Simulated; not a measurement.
**Geometry relaxation, with input and output: Ta$_{8}$C (part 3 of 3)**

Ta$_{8}$C (slab, 9 atoms in the cell); DFT, PBEsol, plane waves, PAW, spin-polarised; cutoff 420 eV, 6×6×1 k-mesh, Gaussian smearing of 0.1 eV, collinear spins. The structure derives from an entry of the Crystallography Open Database. Some settings of this run were made unusual or wrong on purpose. The input holds or restrains some coordinates.

Geometry of the input (Å; fractional positions):
```
4.6394  0.0000  0.0000
-2.3197  4.0178  0.0000
0.0000  0.0000  25.6290
Ta 0.6667  0.3333  0.3317
Ta 0.3333  0.6667  0.3686
Ta 0.0000  0.0000  0.4056
Ta 0.6667  0.3333  0.4425
Ta 0.3333  0.6667  0.4754
Ta 0.0000  0.0000  0.5189
Ta 0.6667  0.3333  0.5509
Ta 0.3333  0.6667  0.5769
C  0.6667  0.3333  0.6472
```

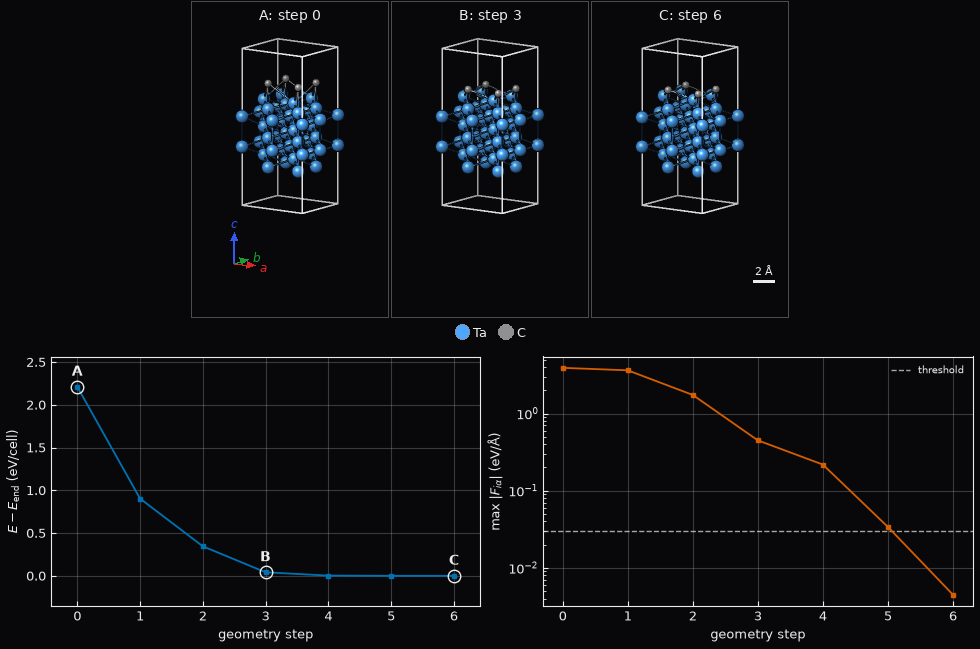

**Figure 1.** Frames of the restrained relaxation (ball-and-stick view of the 2 × 2 repeat of the cell, with the vacuum cut short, seen slightly off an axis) above the curves, on which the letters mark them (the first geometry is step 0 here and step 1 in the log).

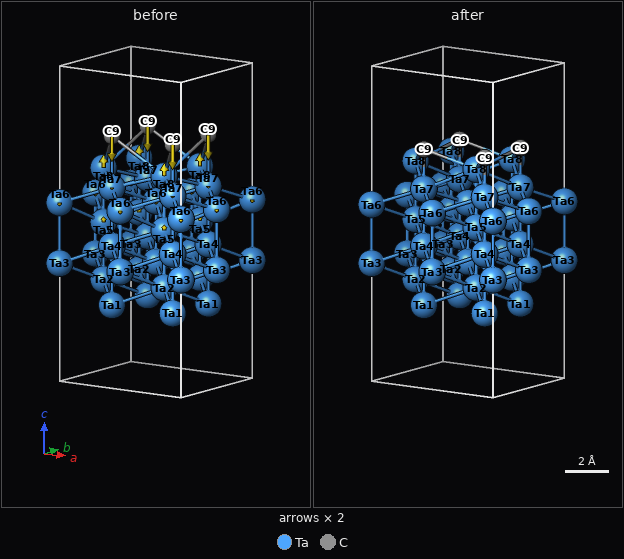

**Figure 2.** Before (left) and after (right) the restrained relaxation, at one scale (ball-and-stick view of the 2 × 2 repeat of the cell, with the vacuum cut short, seen slightly off an axis). The yellow arrows give the displacements, magnified 2 times. The energy falls by 2.211 eV per cell of the calculation in 6 geometry steps. The largest force component left free by the constraints goes from 3.9 to 0.0045 eV/Å. The largest move is that of C9, 0.63 Å. By element the largest moves are C 0.63 Å, Ta 0.33 Å. The cell stays as it was. Distances before and after: Ta7–C9 2.467 → 1.895 Å, Ta8–C9 3.227 → 2.807 Å, Ta5–Ta8 2.601 → 2.791 Å, Ta2–Ta5 2.738 → 2.879 Å. Among the angles that change: Ta8–C9–Ta8 91.9° → 111.5°, Ta7–C9–Ta8 56.1° → 72.6°. (Atoms are counted from 1 in the order of the input.)

```
SCF converged after 13 iterations
Magnetization: 0.0044 μB (54.0022 up, 53.9978 down)
Absolute magnetization: 0.0051 μB (∫|ρ↑−ρ↓|, with the PAW one-centre terms)
Spin contamination: 0.0000 ħ² per cell (⟨S²⟩ above its minimum at these occupations)
Per-site moments (μB) at R_I (Å): [(0.0014707147715471041, 1.1719179638406572), (0.0005182732348132011, 1.1719179638406572), (-0.00010296310821937667, 1.1603791069440677), (0.0003660190326854954, 1.1224457563498909), (3.260090324123927e-5, 1.1512702450669186), (5.317517023349179e-5, 1.1598250459275805), (6.456625808941798e-5, 0.7816173283932961), (-7.550230943417563e-5, 1.1512702450669186), (0.0001230713557377384, 0.7816173283932961)]
Free energy (F): -78688.843530 eV
Harris-Foulkes:  -78688.843530 eV  (|F-HF|=4.79e-9)
Internal energy: -78688.770702 eV  (E = F + TS)
E sigma→0 (E₀):  -78688.807116 eV
Entropy (-TS):   -0.072828 eV (-8.092 meV/atom)
Fermi energy:    2.847189 eV
Dipole field:    D = -0.064076 V/Å  (p = -0.169165 e·Å, saw-weighted, corrected)
Work function:   Φ+ = 5.1844 eV   Φ− = 3.5422 eV
Levels:          The Fermi level and band energies are counted from a zero that moves with the ramp; work functions are not
--- Per-component energies (eV) ---
  E_band       = -2501.035885
  E_kinetic    = 2998.144221
  E_local      = -120360.543530  (includes V_loc(G=0)·N_el)
  E_nonlocal   = 170.518394
  E_hartree    = 58647.341806
  E_xc         = -1771.842865
  E_vxc        = -1674.343632  (∫ρ·V_xc dr)
  E_paw        = -66274.025799  (= ΣΔE_a)
  E_vpaw       = -925.421704  (= ΣTr[D̂ρ^β])
  E_aug_tail   = 0.001128  (compensation charges beyond the density's cutoff)
  E_efield     = 0.005420  (sawtooth field / dipole correction)
  E_vefield    = -4.069846  (∫n·V_field dr)
  E_ewald      = 47899.900252
  E_core_change = 1.730272  (= ΣΔE_core)
  E_smearing   = -0.072828  (= −TS)
  E_closure    = -0.000000  (closes the sum)
  Σ components = -78688.843530   (vs F -78688.843530, Δ=0.00e0)
--- Forces (eV/Å), atoms counted from 1 ---
  atom   1  Ta     0.00000000    -0.00000000     2.04201786
  atom   2  Ta     0.00000000     0.00000000     0.20987731
  atom   3  Ta    -0.00000000     0.00000000    -1.20786963
  atom   4  Ta    -0.00000000     0.00000000    -1.05036222
  atom   5  Ta     0.00000000    -0.00000000     0.00338396
  atom   6  Ta    -0.00000000    -0.00000000     0.00054052
  atom   7  Ta     0.00000000    -0.00000000     0.00448852
  atom   8  Ta     0.00000000     0.00000000     0.00114088
  atom   9  C      0.00000000     0.00000000    -0.00317287
  max |Σ_I F_I| component: 4.43e-5 eV/Å
--- Band table (eV; the first three rows and the last of 14) ---
  k-point 0 ↑: bands = ["-65.6773", "-65.0151", "-64.4562", "-64.3888", "-64.1676", "-64.1444", "-64.0418", "-63.6395", "-32.2048", "-32.0986", "-32.0986", "-31.6954", "-31.5055", "-31.5055", "-31.2281", "-31.1963", "-31.1963", "-31.1389", "-31.1389", "-30.9696", "-30.8554", "-30.8554", "-30.8379", "-30.7623", "-30.5266", "-30.5266", "-30.4788", "-30.3321", "-30.3321", "-30.2717", "-30.1134", "-30.1134", "-6.4657", "-4.3368", "-2.5018", "-0.8919", "-0.8919", "-0.3744", "0.1422", "0.1422", "0.4749", "0.8580", "0.8580", "1.0342", "1.3370", "1.3370", "1.4379", "1.4379", "1.6595", "1.9621", "1.9621", "2.1270", "2.4164", "2.4164", "3.0089", "3.0218", "3.0218", "3.6036", "4.2499", "4.2499", "5.1471", "5.2765", "5.2765", "5.6524", "6.1860", "6.1860", "6.4669", "6.6948", "6.6948"]
  k-point 1 ↑: bands = ["-65.6772", "-65.0147", "-64.4534", "-64.3869", "-64.1670", "-64.1459", "-64.0456", "-63.6403", "-32.2086", "-32.1033", "-32.1001", "-31.7049", "-31.5274", "-31.5087", "-31.2622", "-31.2572", "-31.2113", "-31.1194", "-31.1162", "-30.9680", "-30.8573", "-30.8054", "-30.7996", "-30.7085", "-30.5140", "-30.5105", "-30.4696", "-30.3658", "-30.3281", "-30.2646", "-30.1545", "-30.1147", "-6.3630", "-3.9858", "-2.3013", "-0.7687", "-0.6674", "-0.5560", "-0.0982", "0.0377", "0.3039", "0.5611", "0.7989", "0.8814", "1.1454", "1.1879", "1.5122", "1.7427", "1.8993", "1.9972", "2.3205", "2.3934", "2.5897", "2.6619", "2.9833", "3.1231", "3.2758", "3.6612", "4.0273", "4.0304", "4.9160", "5.1476", "5.3242", "5.7114", "5.7694", "6.0517", "6.3108", "6.3280", "6.6268"]
  k-point 2 ↑: bands = ["-65.6769", "-65.0138", "-64.4478", "-64.3832", "-64.1652", "-64.1491", "-64.0537", "-63.6420", "-32.2166", "-32.1128", "-32.1011", "-31.7261", "-31.5700", "-31.5010", "-31.3238", "-31.3233", "-31.1861", "-31.1363", "-31.1090", "-30.9112", "-30.8252", "-30.7999", "-30.7224", "-30.6368", "-30.5548", "-30.4797", "-30.4456", "-30.3995", "-30.3183", "-30.2609", "-30.1949", "-30.1188", "-6.1738", "-3.0000", "-1.7784", "-0.9884", "-0.7902", "-0.3387", "-0.2559", "-0.0786", "-0.0129", "0.5078", "0.6716", "1.0577", "1.1017", "1.2601", "1.3704", "1.7674", "1.8798", "2.1362", "2.2893", "2.6901", "2.8379", "2.8549", "2.9949", "3.2631", "3.4937", "3.6771", "3.6934", "3.9056", "4.5631", "4.6138", "5.2166", "5.2324", "5.5747", "5.6855", "5.8860", "6.1394", "6.3644"]
  k-point 6 ↓: bands = ["-65.6768", "-65.0125", "-64.4437", "-64.3803", "-64.1615", "-64.1529", "-64.0605", "-63.6433", "-32.2239", "-32.1204", "-32.0945", "-31.7458", "-31.5669", "-31.4700", "-31.3480", "-31.2848", "-31.2836", "-31.1708", "-31.1231", "-30.9040", "-30.8294", "-30.7859", "-30.7012", "-30.5834", "-30.5368", "-30.4776", "-30.4385", "-30.3712", "-30.3464", "-30.2279", "-30.1982", "-30.1321", "-6.0536", "-1.5276", "-1.3858", "-1.3435", "-0.8265", "-0.6649", "-0.4178", "-0.3819", "0.1527", "0.2233", "1.1359", "1.2433", "1.4474", "1.6904", "1.7520", "1.8507", "1.9128", "2.2189", "2.2532", "2.3264", "2.4840", "2.6813", "2.7913", "2.8787", "3.1273", "3.1793", "3.6837", "4.0052", "4.2493", "4.2754", "4.5603", "4.9165", "5.3070", "5.5309", "5.7991", "5.8313", "6.1119"]
--- Relaxed structure (7 steps of the walk, 7 accepted, 0 SCFs on fresh bases) ---
  F+E_penalty+E_count = -78688.84353001 eV   max|allowed force component| = 4.489e-3 eV/Å
  atoms:
    - { symbol: Ta, position: [0.6666666666666667, 0.33333333333333337, 0.33165514650000005] }
    - { symbol: Ta, position: [0.33333333333333337, 0.6666666666666667, 0.3686056039000001] }
    - { symbol: Ta, position: [-3.0839528462168923e-17, -1.8503717076816678e-17, 0.4055560613000001] }
    - { symbol: Ta, position: [0.6666666666666667, 0.33333333333333337, 0.44250651880000014] }
    - { symbol: Ta, position: [0.33333333333333337, 0.6666666666666667, 0.4809461685401653] }
    - { symbol: Ta, position: [-3.30441902741132e-17, -1.8503717076816678e-17, 0.5153159765096706] }
    - { symbol: Ta, position: [0.6666666666666667, 0.33333333333333337, 0.5486783296393666] }
    - { symbol: Ta, position: [0.33333333333333337, 0.6666666666666667, 0.5898444792092944] }
    - { symbol: C, position: [0.6666666666666667, 0.33333333333333337, 0.622611280670165] }
```

Trajectory as extended XYZ (Å, eV, eV/Å), 7 frames, from step=1 to step=7
```
9
Lattice="4.6394 0.0000 0.0000 -2.3197 4.0178 0.0000 0.0000 0.0000 25.6290" Properties=species:S:1:pos:R:3:forces:R:3 step=1 energy=-78686.63218
Ta    2.3197    1.3393    8.5000    0.0000   0.0000   2.0643
Ta    0.0000    2.6785    9.4470    0.0000   0.0000  -0.1203
Ta    0.0000    0.0000   10.3940    0.0000   0.0000  -1.1146
Ta    2.3197    1.3393   11.3410    0.0000   0.0000  -1.3105
Ta    0.0000    2.6785   12.1852    0.0000   0.0000  -0.2138
Ta    0.0000    0.0000   13.2992    0.0000   0.0000  -0.4461
Ta    2.3197    1.3393   14.1191    0.0000   0.0000   3.3131
Ta    0.0000    2.6785   14.7860    0.0000   0.0000   1.7335
C     2.3197    1.3393   16.5860    0.0000   0.0000  -3.9053
9
Lattice="4.6394 0.0000 0.0000 -2.3197 4.0178 0.0000 0.0000 0.0000 25.6290" Properties=species:S:1:pos:R:3:forces:R:3 step=2 energy=-78687.94001
Ta    2.3197    1.3393    8.5000    0.0000   0.0000   2.1100
Ta    0.0000    2.6785    9.4470    0.0000   0.0000  -0.0167
Ta    0.0000    0.0000   10.3940    0.0000   0.0000  -1.0688
Ta    2.3197    1.3393   11.3410    0.0000   0.0000  -1.0636
Ta    0.0000    2.6785   12.1902    0.0000   0.0000   0.3901
Ta    0.0000    0.0000   13.2806    0.0000   0.0000   0.1544
Ta    2.3197    1.3393   14.2554    0.0000   0.0000   1.7516
Ta    0.0000    2.6785   14.8765    0.0000   0.0000   1.3715
C     2.3197    1.3393   16.3910    0.0000   0.0000  -3.6268
9
Lattice="4.6394 0.0000 0.0000 -2.3197 4.0178 0.0000 0.0000 0.0000 25.6290" Properties=species:S:1:pos:R:3:forces:R:3 step=3 energy=-78688.49805
Ta    2.3197    1.3393    8.5000    0.0000   0.0000   2.0764
Ta    0.0000    2.6785    9.4470    0.0000   0.0000   0.0928
Ta    0.0000    0.0000   10.3940    0.0000   0.0000  -1.0150
Ta    2.3197    1.3393   11.3410    0.0000   0.0000  -0.7747
Ta    0.0000    2.6785   12.2165    0.0000   0.0000   0.6773
Ta    0.0000    0.0000   13.2989    0.0000   0.0000   0.1174
Ta    2.3197    1.3393   14.3086    0.0000   0.0000  -1.7404
Ta    0.0000    2.6785   14.9509    0.0000   0.0000   0.8417
C     2.3197    1.3393   16.1988    0.0000   0.0000  -0.2756
9
Lattice="4.6394 0.0000 0.0000 -2.3197 4.0178 0.0000 0.0000 0.0000 25.6290" Properties=species:S:1:pos:R:3:forces:R:3 step=4 energy=-78688.80196
Ta    2.3197    1.3393    8.5000    0.0000   0.0000   2.0479
Ta    0.0000    2.6785    9.4470    0.0000   0.0000   0.1865
Ta    0.0000    0.0000   10.3940    0.0000   0.0000  -0.9891
Ta    2.3197    1.3393   11.3410    0.0000   0.0000  -0.9366
Ta    0.0000    2.6785   12.2939    0.0000   0.0000   0.1325
Ta    0.0000    0.0000   13.2917    0.0000   0.0000  -0.4489
Ta    2.3197    1.3393   14.1139    0.0000   0.0000  -0.0102
Ta    0.0000    2.6785   15.0462    0.0000   0.0000   0.3070
C     2.3197    1.3393   16.0136    0.0000   0.0000  -0.2887
9
Lattice="4.6394 0.0000 0.0000 -2.3197 4.0178 0.0000 0.0000 0.0000 25.6290" Properties=species:S:1:pos:R:3:forces:R:3 step=5 energy=-78688.84083
Ta    2.3197    1.3393    8.5000    0.0000   0.0000   2.0437
Ta    0.0000    2.6785    9.4470    0.0000   0.0000   0.2012
Ta    0.0000    0.0000   10.3940    0.0000   0.0000  -1.1673
Ta    2.3197    1.3393   11.3410    0.0000   0.0000  -1.0334
Ta    0.0000    2.6785   12.3162    0.0000   0.0000   0.0536
Ta    0.0000    0.0000   13.2232    0.0000   0.0000  -0.0785
Ta    2.3197    1.3393   14.0745    0.0000   0.0000  -0.2180
Ta    0.0000    2.6785   15.0967    0.0000   0.0000   0.0732
C     2.3197    1.3393   15.9620    0.0000   0.0000   0.1254
9
Lattice="4.6394 0.0000 0.0000 -2.3197 4.0178 0.0000 0.0000 0.0000 25.6290" Properties=species:S:1:pos:R:3:forces:R:3 step=6 energy=-78688.84347
Ta    2.3197    1.3393    8.5000    0.0000   0.0000   2.0422
Ta    0.0000    2.6785    9.4470    0.0000   0.0000   0.2175
Ta    0.0000    0.0000   10.3940    0.0000   0.0000  -1.2051
Ta    2.3197    1.3393   11.3410    0.0000   0.0000  -1.0418
Ta    0.0000    2.6785   12.3295    0.0000   0.0000  -0.0160
Ta    0.0000    0.0000   13.2068    0.0000   0.0000   0.0021
Ta    2.3197    1.3393   14.0616    0.0000   0.0000   0.0339
Ta    0.0000    2.6785   15.1217    0.0000   0.0000  -0.0106
C     2.3197    1.3393   15.9576    0.0000   0.0000  -0.0226
9
Lattice="4.6394 0.0000 0.0000 -2.3197 4.0178 0.0000 0.0000 0.0000 25.6290" Properties=species:S:1:pos:R:3:forces:R:3 step=7 energy=-78688.84353
Ta    2.3197    1.3393    8.5000    0.0000   0.0000   2.0420
Ta    0.0000    2.6785    9.4470    0.0000   0.0000   0.2099
Ta    0.0000    0.0000   10.3940    0.0000   0.0000  -1.2079
Ta    2.3197    1.3393   11.3410    0.0000   0.0000  -1.0504
Ta    0.0000    2.6785   12.3262    0.0000   0.0000   0.0034
Ta    0.0000    0.0000   13.2070    0.0000   0.0000   0.0005
Ta    2.3197    1.3393   14.0621    0.0000   0.0000   0.0045
Ta    0.0000    2.6785   15.1171    0.0000   0.0000   0.0011
C     2.3197    1.3393   15.9569    0.0000   0.0000  -0.0032
```

What the run reported

| quantity | value |
| --- | --- |
| outcome | converged under the restraints of the input |
| electrons treated | 108 |
| free energy | −78688.8435 eV |
| Fermi energy | 2.847 eV |
| gap on the k-point mesh | none (metallic) |
| net moment of the cell | 0.00 μB |
| integrated absolute moment | 0.01 μB |
| final volume | 477.73 Å³ |
| largest force (length of the vector) at the end, held atoms and coordinates included | 2.042 eV/Å |
| wall time | 2.1 min (CPU time 4.1 min) |
| peak memory | 1 GiB |

Notes

This input holds a deliberate fault: a spin that needn't suit the system (`magnetization`). The run converged; whether the setting changed the result can't be told without a sound run beside it. The program warns: starting moments were lost or changed.

Hardware: 2 threads of Intel Xeon 6975P-C (Granite Rapids). The host was shared, and the program was a development build.
